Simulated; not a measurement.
# Ga$_{15}$FeP$_{16}$ (cell charge +1, with a compensating background) (cell with a defect): what the fields show

Input file:

```
crystal:
  lattice:
    - [-5.5051169764, 5.5051169764, -5.5051169764]
    - [5.5051169764, -5.5051169764, -5.5051169764]
    - [-5.5051169764, -5.5051169764, 5.5051169764]
  atoms:
    - { symbol: Fe, position: [0.0, 0.25, 0.75], spin: 2.0 }
    - { symbol: Ga, position: [0.7491245918, 0.25, 0.9984170802] }
    - { symbol: Ga, position: [0.5, 0.25, 0.25] }
    - { symbol: Ga, position: [0.2484170802, -0.0008754082, 0.75] }
    - { symbol: Ga, position: [0.2484170802, 0.25, 0.4991245918] }
    - { symbol: Ga, position: [1.0, 0.9991245918, 0.9984170802] }
    - { symbol: Ga, position: [0.7515829198, 0.0015829198, 0.2507075116] }
    - { symbol: Ga, position: [0.5, 0.75, 0.75] }
    - { symbol: Ga, position: [0.5007075116, 0.0015829198, 0.5015829198] }
    - { symbol: Ga, position: [0.2508754082, 0.7492924884, 1.0008754082] }
    - { symbol: Ga, position: [0.0, 0.75, 0.25] }
    - { symbol: Ga, position: [0.7491245918, 0.4984170802, 0.75] }
    - { symbol: Ga, position: [0.7515829198, 0.7507075116, 0.5015829198] }
    - { symbol: Ga, position: [0.4992924884, 0.5008754082, 1.0008754082] }
    - { symbol: Ga, position: [0.2508754082, 0.5008754082, 0.2492924884] }
    - { symbol: Ga, position: [0.0, 0.4984170802, 0.4991245918] }
    - { symbol: P, position: [0.0, 0.4918139737, 0.75] }
    - { symbol: P, position: [0.7494852875, 0.4997975519, -0.0002024481] }
    - { symbol: P, position: [0.5003122644, 0.5005147125, 0.2503122644] }
    - { symbol: P, position: [0.2418139737, 0.25, 0.75] }
    - { symbol: P, position: [0.2497975519, 0.4997975519, 0.4994852875] }
    - { symbol: P, position: [0.0, 0.25, -0.0081860263] }
    - { symbol: P, position: [0.7502024481, 0.25, 0.2496877356] }
    - { symbol: P, position: [0.4996877356, 0.0002024481, 0.75] }
    - { symbol: P, position: [0.4996877356, 0.25, 0.5002024481] }
    - { symbol: P, position: [0.2497975519, -0.0005147125, -0.0002024481] }
    - { symbol: P, position: [0.0, 0.0002024481, 0.2496877356] }
    - { symbol: P, position: [0.7502024481, 0.7496877356, 0.75] }
    - { symbol: P, position: [0.7581860263, 0.0081860263, 0.5081860263] }
    - { symbol: P, position: [0.5003122644, 0.7503122644, 0.0005147125] }
    - { symbol: P, position: [0.2505147125, 0.7503122644, 0.2503122644] }
    - { symbol: P, position: [0.0, 0.7496877356, 0.5002024481] }
  host:
    lattice:
      - [0.0, 2.7525584882, 2.7525584882]
      - [2.7525584882, 0.0, 2.7525584882]
      - [2.7525584882, 2.7525584882, 0.0]
    atoms:
      - { symbol: Ga, position: [0.0, 0.0, 0.0] }
      - { symbol: P, position: [0.25, 0.25, 0.25] }
total_charge: 1
basis:
  ecutwfc: 420
  xc_grid: 2
kpoints:
  mp_grid: { grid: [2, 2, 2], shift: [0.5, 0.5, 0.5] }
hamiltonian:
  xc: pbe
scf:
  occupations: { method: gaussian, width: 0.01 }
output:
  forces: true
  stress: false
  eigenvalues: true
  populations: true
  charged_corrections:
    defect_position: [0.0, 0.25, 0.75]
    epsilon: [[12.8535, 0.0, 0.0], [0.0, 12.8535, 0.0], [0.0, 0.0, 12.8535]]
  write_density: true
  write_potential: true
  elf: true
  volumetric_format: npy
magnetization:
  spin_polarized: true
relax:
  adjacent_minimum: "off"
  f_tol: 0.025
  max_steps: 45
```

Launched as:

```sh
dft run input.yaml --threads 4 --pin off --max-ram 10240MiB --backend cpu --events-out ev --progress --plain --runs-dir out
```

The fields are those of the run's last geometry, not of the input's.

The program warned that a starting moment wasn't kept; spin-polarised, but the moments vanished.

Method: DFT PBE, scalar-relativistic, plane waves, PAW.

The density is the valence pseudo-density of a PAW calculation; it isn't the true density close to the nuclei.

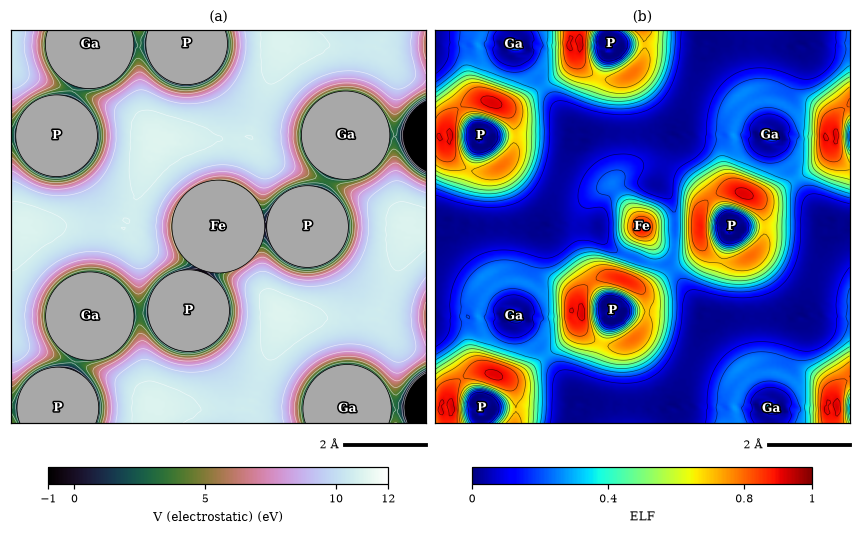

Figure 1. (a) electrostatic potential energy of an electron; (b) electron localisation function on the (11̄0) plane of the calculation cell. Grey discs cover the atomic cores in the potential map.

Q: Read the bonding off the picture.

A: Atoms in the plane: Fe, Ga and P. Fe–P (2.20 Å): the ELF peaks at about 0.90 in the valence shell of P, 0.7 Å from its nucleus, and is about 0.65 at the midpoint. Ga–P (2.40 Å): the ELF peaks at about 0.90 in the valence shell of P, 0.9 Å from its nucleus, and is about 0.75 at the midpoint. Ga–P (2.44 Å): the ELF peaks at about 0.90 in the valence shell of P, 0.8 Å from its nucleus, and is about 0.75 at the midpoint. The features right at Fe lie inside the PAW spheres, where the map follows smoothed inner orbitals and isn't to be read closely. Outside the cores the potential energy rises away from the atoms and is highest about 2.2 Å from the nearest atoms; its zero is arbitrary.

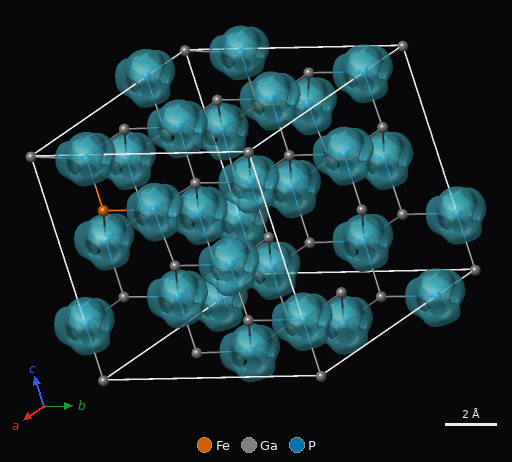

Figure 2. Isosurface of the electron localisation function at 0.75 (cyan), seen at an oblique angle. Core shells and regions of very low density are left out. Sticks mark near contacts.

Q: Describe the localisation domains.

A: The ELF exceeds this value in 16 regions on P in which the atom's valence shell and bonds are merged, counted in one cell of 32 atoms. Regions shared between cells count once. Profiles from the grid: Ga–P (2.37 Å): the ELF peaks at about 0.95 in the valence shell of P, 0.7 Å from its nucleus, and is about 0.75 at the midpoint.

Q: Does the calculation make it a metal, or give it a gap?

A: It is gapped, with a Kohn–Sham gap of 0.61 eV on the k-point mesh, an upper bound to the gap of this method.

The PBE relaxation behind this (32 atoms in its input) needed 4 min on 4 threads of Intel Xeon Platinum 8259CL (Skylake/Cascade Lake), with a peak memory of 2.5 GiB. The machine was shared, and the program was a development build.
